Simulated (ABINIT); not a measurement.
# LaSb: phonon bands calculation (part 2 of 3)

LaSb (2 atoms in the cell); Kohn-Sham DFT of a periodic cell, LDA, JTH PAW LDA v2.0 sp, no spin polarisation (ABINIT 10.8.3); cutoff 408.17 eV, 4×4×4 k-mesh, fermi-dirac of 0.05 eV. The structure derives from an entry of the Crystallography Open Database.

Geometry of the input (Å; fractional positions):
```
0.0000  3.2450  3.2450
3.2450  0.0000  3.2450
3.2450  3.2450  0.0000
La 0.0000  0.0000  0.0000
Sb 0.5000  0.5000  0.5000
```

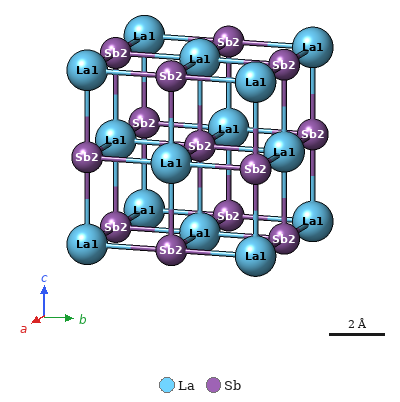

**Figure 1.** The structure as given in the input (ball-and-stick view of the cell 4 times as large as that of the calculation, set on its symmetry axes, seen slightly off an axis; atoms are numbered from 1 in the order of the input).

**Output, continued**
```
================================================================================

 ----iterations are completed or convergence reached----

 Mean square residual over all n,k,spin=   47.540E-16; max=  96.316E-16
 reduced coordinates (array xred) for    2 atoms
       0.000000000000      0.000000000000      0.000000000000
       0.500000000000      0.500000000000      0.500000000000
 rms dE/dt=  0.0000E+00; max dE/dt=  0.0000E+00; dE/dt below (all hartree)
    1       0.000000000000      0.000000000000      0.000000000000
    2       0.000000000000      0.000000000000      0.000000000000

 cartesian coordinates (angstrom) at end:
    1      0.00000000000000     0.00000000000000     0.00000000000000
    2      3.24500000006125     3.24500000006125     3.24500000006125

 cartesian forces (hartree/bohr) at end:
    1     -0.00000000000000    -0.00000000000000    -0.00000000000000
    2     -0.00000000000000    -0.00000000000000    -0.00000000000000
 frms,max,avg= 0.0000000E+00 0.0000000E+00   0.000E+00  0.000E+00  0.000E+00 h/b

 cartesian forces (eV/Angstrom) at end:
    1     -0.00000000000000    -0.00000000000000    -0.00000000000000
    2     -0.00000000000000    -0.00000000000000    -0.00000000000000
 frms,max,avg= 0.0000000E+00 0.0000000E+00   0.000E+00  0.000E+00  0.000E+00 e/A
 length scales=  8.672185646813  8.672185646813  8.672185646813 bohr
              =  4.589123009900  4.589123009900  4.589123009900 angstroms
 Fermi (or HOMO) energy (hartree) =  -0.24559   Average Vxc (hartree)=  -0.36184
 Eigenvalues (hartree) for nkpt=  10  k points:
 kpt#   1, nband= 19, wtk=  0.09375, kpt= -0.1250 -0.2500  0.0000 (reduced coord)
  -1.44268   -0.84381   -0.83964   -0.83936   -0.55890   -0.31327   -0.27264   -0.26604
  -0.21264   -0.17873   -0.17682   -0.16941   -0.16730   -0.16715   -0.16180   -0.15795
  -0.15062   -0.12886   -0.09978
      occupation numbers for kpt#   1
   2.00000    2.00000    2.00000    2.00000    2.00000    2.00000    2.00000    1.99997
   0.00000    0.00000    0.00000    0.00000    0.00000    0.00000    0.00000    0.00000
   0.00000    0.00000    0.00000
 prteigrs : prtvol=0 or 1, do not print more k-points.

--- !EnergyTerms
iteration_state     : {dtset: 1, }
comment             : Components of total free energy in Hartree
kinetic             :  1.13821387068928E+01
hartree             :  4.90908958799156E+00
xc                  : -1.44867811580637E+01
Ewald energy        : -3.21770923938784E+01
psp_core            :  8.65732690758546E+00
local_psp           : -1.49531930962378E+01
PAW spherical_terms : -1.36498251973331E+00
internal            : -3.80334939654434E+01
'-kT*entropy'       : -8.48292332505762E-06
total_energy        : -3.80335024483668E+01
total_energy_eV     : -1.03494432540997E+03
...

--- !EnergyTermsDC
iteration_state     : {dtset: 1, }
comment             : '"Double-counting" decomposition of free energy'
band_energy         : -1.08436933158000E+01
Ewald energy        : -3.21770923938784E+01
psp_core            :  8.65732690758546E+00
xc_dc               : -8.62178942763734E+00
PAW spherical_terms :  4.95175426829756E+00
internal            : -3.80334939614327E+01
'-kT*entropy'       : -8.48292332505762E-06
total_energy_dc     : -3.80335024443561E+01
total_energy_dc_eV  : -1.03494432530084E+03
...

--- !EnergyTermsWithPAWCore
iteration_state     : {dtset: 1, }
comment             : 'Components of total free energy, including PAW core contributions'
Total energy        : -1.49633113326880E+04
Total energy DC     : -1.49633113326840E+04
Total energy (eV)   : -4.07172444192639E+05
Total energy DC (eV): -4.07172444192530E+05
...

 Cartesian components of stress tensor (hartree/bohr^3)
  sigma(1 1)=  7.42966940E-05  sigma(3 2)=  0.00000000E+00
  sigma(2 2)=  7.42966940E-05  sigma(3 1)=  0.00000000E+00
  sigma(3 3)=  7.42966940E-05  sigma(2 1)=  0.00000000E+00

-Cartesian components of stress tensor (GPa)         [Pressure= -2.1859E+00 GPa]
- sigma(1 1)=  2.18588420E+00  sigma(3 2)=  0.00000000E+00
- sigma(2 2)=  2.18588420E+00  sigma(3 1)=  0.00000000E+00
- sigma(3 3)=  2.18588420E+00  sigma(2 1)=  0.00000000E+00

================================================================================
== DATASET  2 ==================================================================

--- !DatasetInfo
iteration_state: {dtset: 2, }
dimensions: {natom: 2, nkpt: 128, mband: 19, nsppol: 1, nspinor: 1, nspden: 1, mpw: 1292, }
cutoff_energies: {ecut:  15.0, pawecutdg:  30.0, }
electrons: {nelect:   1.60000000E+01, charge:   0.00000000E+00, occopt:   3.00000000E+00, tsmear:   1.83746611E-03, }
meta: {optdriver: 1, rfphon: 1, }
...

 mkfilename : getwfk/=0, take file _WFK from output of DATASET   1.

 Exchange-correlation functional for the present dataset will be:
  LDA: Perdew-Wang 92 LSD fit to Ceperley-Alder data - ixc=7
  J.P.Perdew and Y.Wang, PRB 45, 13244 (1992)

 Real(R)+Recip(G) space primitive vectors, cartesian coordinates (Bohr,Bohr^-1):
 R(1)=  0.0000000  6.1321613  6.1321613  G(1)= -0.0815373  0.0815373  0.0815373
 R(2)=  6.1321613  0.0000000  6.1321613  G(2)=  0.0815373 -0.0815373  0.0815373
 R(3)=  6.1321613  6.1321613  0.0000000  G(3)=  0.0815373  0.0815373 -0.0815373
 Unit cell volume ucvol=  4.6118025E+02 bohr^3
 Angles (23,13,12)=  6.00000000E+01  6.00000000E+01  6.00000000E+01 degrees
 setup1 : take into account q-point for computing boxcut.

 Coarse grid specifications (used for wave-functions):

 getcut: wavevector=  0.0000  0.0000  0.0000  ngfft=  32  32  32
         ecut(hartree)=     15.000   => boxcut(ratio)=   2.11646

 Fine grid specifications (used for densities):

 getcut: wavevector=  0.0000  0.0000  0.0000  ngfft=  45  45  45
         ecut(hartree)=     30.000   => boxcut(ratio)=   2.05778
--------------------------------------------------------------------------------

 ==>  initialize data related to q vector <==

 The list of irreducible perturbations for this q vector is:
    1)    idir= 1    ipert=   1
    2)    idir= 1    ipert=   2

================================================================================

 The perturbation idir=   2  ipert=   1 is
 symmetric of a previously calculated perturbation.
 So, its SCF calculation is not needed.

 The perturbation idir=   3  ipert=   1 is
 symmetric of a previously calculated perturbation.
 So, its SCF calculation is not needed.

 The perturbation idir=   2  ipert=   2 is
 symmetric of a previously calculated perturbation.
 So, its SCF calculation is not needed.

 The perturbation idir=   3  ipert=   2 is
 symmetric of a previously calculated perturbation.
 So, its SCF calculation is not needed.

--------------------------------------------------------------------------------
 Perturbation wavevector (in red.coord.)   0.000000  0.000000  0.000000
 Perturbation : displacement of atom   1   along direction   1
 Found     4 symmetries that leave the perturbation invariant.
 symkpt : the number of k-points, thanks to the symmetries,
 is reduced to    40 .

--------------------------------------------------------------------------------

--------------------------------------------------------------------------------

 dfpt_looppert : total number of electrons, from k and k+q
  fully or partially occupied states are    1.600000E+01 and    1.600000E+01.
 Initialisation of the first-order wave-functions :
  ireadwf=   0

--- !BeginCycle
iteration_state: {dtset: 2, }
solver: {iscf: 7, nstep: 80, nline: 4, wfoptalg: 10, }
tolerances: {tolvrs: 1.00E-08, }
...

     iter   2DEtotal(Ha)        deltaE(Ha) residm    vres2
-ETOT  1   585.50592695781     -3.066E+02 6.478E+00 2.368E+06
 ETOT  2   27.366698393335     -5.581E+02 4.797E+00 1.258E+05
 ETOT  3   2.2201916377676     -2.515E+01 7.010E-01 3.759E+03
 ETOT  4   1.5260664210713     -6.941E-01 6.253E-02 8.881E+01
 ETOT  5   1.5116240682129     -1.444E-02 5.132E-03 3.049E+01
 ETOT  6   1.5008498314340     -1.077E-02 8.037E-04 4.143E-01
 ETOT  7   1.5007417358432     -1.081E-04 2.739E-04 2.137E-03
 ETOT  8   1.5007414038460     -3.320E-07 3.381E-05 6.212E-04
 ETOT  9   1.5007412366880     -1.672E-07 1.880E-05 7.398E-05
 ETOT 10   1.5007412173921     -1.930E-08 2.355E-06 1.077E-07
 ETOT 11   1.5007412173651     -2.706E-11 1.280E-06 1.949E-09

 At SCF step   11       vres2   =  1.95E-09 < tolvrs=  1.00E-08 =>converged.
================================================================================

 ----iterations are completed or convergence reached----

 Mean square residual over all n,k,spin=   72.306E-10; max=  12.799E-07

 2DEtotal=    0.1500741217E+01 Ha. Also 2DEtotal=    0.408372489210E+02 eV
    (2DErelax=   -8.9060259307E+02 Ha. 2DEnonrelax=    8.9210333429E+02 Ha)
    (  non-var. 2DEtotal :    1.5007286712E+00 Ha)

--------------------------------------------------------------------------------
 Perturbation wavevector (in red.coord.)   0.000000  0.000000  0.000000
 Perturbation : displacement of atom   2   along direction   1
 Found     4 symmetries that leave the perturbation invariant.
 symkpt : the number of k-points, thanks to the symmetries,
 is reduced to    40 .

--------------------------------------------------------------------------------

--------------------------------------------------------------------------------

 dfpt_looppert : total number of electrons, from k and k+q
  fully or partially occupied states are    1.600000E+01 and    1.600000E+01.
 Initialisation of the first-order wave-functions :
  ireadwf=   0

--- !BeginCycle
iteration_state: {dtset: 2, }
solver: {iscf: 7, nstep: 80, nline: 4, wfoptalg: 10, }
tolerances: {tolvrs: 1.00E-08, }
...

     iter   2DEtotal(Ha)        deltaE(Ha) residm    vres2
-ETOT  1   37.762008263236     -4.558E+01 1.376E+00 1.682E+05
 ETOT  2   6.3190545541132     -3.144E+01 1.180E-01 1.784E+04
 ETOT  3   2.7408076156502     -3.578E+00 4.503E-02 1.922E+02
 ETOT  4   2.6980524485259     -4.276E-02 7.652E-03 7.203E+00
 ETOT  5   2.6966042292822     -1.448E-03 1.109E-03 7.721E-02
 ETOT  6   2.6965903169086     -1.391E-05 2.430E-04 7.616E-03
 ETOT  7   2.6965871908630     -3.126E-06 8.054E-05 2.761E-04
 ETOT  8   2.6965871338221     -5.704E-08 1.972E-05 4.117E-06
 ETOT  9   2.6965871328358     -9.863E-10 6.749E-06 8.055E-07
 ETOT 10   2.6965871326149     -2.209E-10 1.664E-06 5.328E-08
 ETOT 11   2.6965871326034     -1.148E-11 5.694E-07 3.092E-10

 At SCF step   11       vres2   =  3.09E-10 < tolvrs=  1.00E-08 =>converged.
================================================================================

 ----iterations are completed or convergence reached----

 Mean square residual over all n,k,spin=   26.272E-10; max=  56.942E-08

 2DEtotal=    0.2696587133E+01 Ha. Also 2DEtotal=    0.733778740112E+02 eV
    (2DErelax=   -8.0647918356E+01 Ha. 2DEnonrelax=    8.3344505488E+01 Ha)
    (  non-var. 2DEtotal :    2.6965891680E+00 Ha)

================================================================================

 ---- first-order wavefunction calculations are completed ----

 ==> Compute Derivative Database <==

  Dynamical matrix, in cartesian coordinates,
   if specified in the inputs, asr has been imposed
     j1       j2             matrix element
  dir pert dir pert     real part    imaginary part

   1    1   1    1         0.0349993367         0.0000000000
   1    1   1    2        -0.0349993367         0.0000000000

   2    1   2    1         0.0349993367         0.0000000000
   2    1   2    2        -0.0349993367         0.0000000000

   3    1   3    1         0.0349993367         0.0000000000
   3    1   3    2        -0.0349993367         0.0000000000

   1    2   1    1        -0.0349991414         0.0000000000
   1    2   1    2         0.0349991414         0.0000000000

   2    2   2    1        -0.0349991414         0.0000000000
   2    2   2    2         0.0349991414         0.0000000000

   3    2   3    1        -0.0349991414         0.0000000000
   3    2   3    2         0.0349991414         0.0000000000

  Phonon wavevector (reduced coordinates) :  0.00000  0.00000  0.00000
 Phonon energies in Hartree :
   0.000000E+00  0.000000E+00  0.000000E+00  5.439833E-04  5.439833E-04
   5.439833E-04
 Phonon frequencies in cm-1    :
   0.000000E+00  0.000000E+00  0.000000E+00  1.193905E+02  1.193905E+02
   1.193905E+02

================================================================================
== DATASET  3 ==================================================================

--- !DatasetInfo
iteration_state: {dtset: 3, }
dimensions: {natom: 2, nkpt: 256, mband: 19, nsppol: 1, nspinor: 1, nspden: 1, mpw: 1292, }
cutoff_energies: {ecut:  15.0, pawecutdg:  30.0, }
electrons: {nelect:   1.60000000E+01, charge:   0.00000000E+00, occopt:   3.00000000E+00, tsmear:   1.83746611E-03, }
meta: {optdriver: 1, rfphon: 1, }
...

 mkfilename : getwfk/=0, take file _WFK from output of DATASET   1.

 Exchange-correlation functional for the present dataset will be:
  LDA: Perdew-Wang 92 LSD fit to Ceperley-Alder data - ixc=7
  J.P.Perdew and Y.Wang, PRB 45, 13244 (1992)

 Real(R)+Recip(G) space primitive vectors, cartesian coordinates (Bohr,Bohr^-1):
 R(1)=  0.0000000  6.1321613  6.1321613  G(1)= -0.0815373  0.0815373  0.0815373
 R(2)=  6.1321613  0.0000000  6.1321613  G(2)=  0.0815373 -0.0815373  0.0815373
 R(3)=  6.1321613  6.1321613  0.0000000  G(3)=  0.0815373  0.0815373 -0.0815373
 Unit cell volume ucvol=  4.6118025E+02 bohr^3
 Angles (23,13,12)=  6.00000000E+01  6.00000000E+01  6.00000000E+01 degrees
 setup1 : take into account q-point for computing boxcut.

 Coarse grid specifications (used for wave-functions):

 getcut: wavevector=  0.5000  0.0000  0.0000  ngfft=  32  32  32
         ecut(hartree)=     15.000   => boxcut(ratio)=   2.05086

 Fine grid specifications (used for densities):

 getcut: wavevector=  0.5000  0.0000  0.0000  ngfft=  45  45  45
         ecut(hartree)=     30.000   => boxcut(ratio)=   2.01128
--------------------------------------------------------------------------------

 ==>  initialize data related to q vector <==

 The list of irreducible perturbations for this q vector is:
    1)    idir= 1    ipert=   1
    2)    idir= 2    ipert=   1
    3)    idir= 1    ipert=   2
    4)    idir= 2    ipert=   2

================================================================================

 The perturbation idir=   3  ipert=   1 is
 symmetric of a previously calculated perturbation.
 So, its SCF calculation is not needed.

 The perturbation idir=   3  ipert=   2 is
 symmetric of a previously calculated perturbation.
 So, its SCF calculation is not needed.

--------------------------------------------------------------------------------
 Perturbation wavevector (in red.coord.)   0.500000  0.000000  0.000000
 Perturbation : displacement of atom   1   along direction   1
 Found     2 symmetries that leave the perturbation invariant.
 symkpt : the number of k-points, thanks to the symmetries,
 is reduced to   144 .

--------------------------------------------------------------------------------

--------------------------------------------------------------------------------

 dfpt_looppert : total number of electrons, from k and k+q
  fully or partially occupied states are    1.600000E+01 and    1.600000E+01.
 Initialisation of the first-order wave-functions :
  ireadwf=   0

--- !BeginCycle
iteration_state: {dtset: 3, }
solver: {iscf: 7, nstep: 80, nline: 4, wfoptalg: 10, }
tolerances: {tolvrs: 1.00E-08, }
...

     iter   2DEtotal(Ha)        deltaE(Ha) residm    vres2
-ETOT  1   2862.5090872876      1.777E+03 2.690E+01 3.907E+07
 ETOT  2   425.03316118319     -2.437E+03 8.868E+00 6.802E+06
 ETOT  3   40.595057750188     -3.844E+02 3.763E+00 6.053E+05
 ETOT  4   5.6341684442131     -3.496E+01 3.873E+00 5.200E+03
 ETOT  5   5.2535159630470     -3.807E-01 3.539E-01 1.265E+03
 ETOT  6   5.1372277668285     -1.163E-01 5.131E-01 7.270E+00
 ETOT  7   5.1368109030008     -4.169E-04 6.304E-02 1.070E+01
 ETOT  8   5.1357545563262     -1.056E-03 1.473E-01 2.555E-01
 ETOT  9   5.1357246589948     -2.990E-05 1.482E-02 1.318E-03
 ETOT 10   5.1357243890786     -2.699E-07 3.702E-02 6.915E-04
 ETOT 11   5.1357243134453     -7.563E-08 2.930E-03 9.173E-06
 ETOT 12   5.1357243126929     -7.524E-10 9.054E-03 7.752E-08
 ETOT 13   5.1357243126574     -3.547E-11 6.932E-04 1.531E-08
 ETOT 14   5.1357243126440     -1.342E-11 2.202E-03 5.646E-09
```

Time and hardware: the ABINIT run behind this took 21 min of wall time on one thread of Arm Neoverse V1. The host was shared with other jobs, which can slow a run.
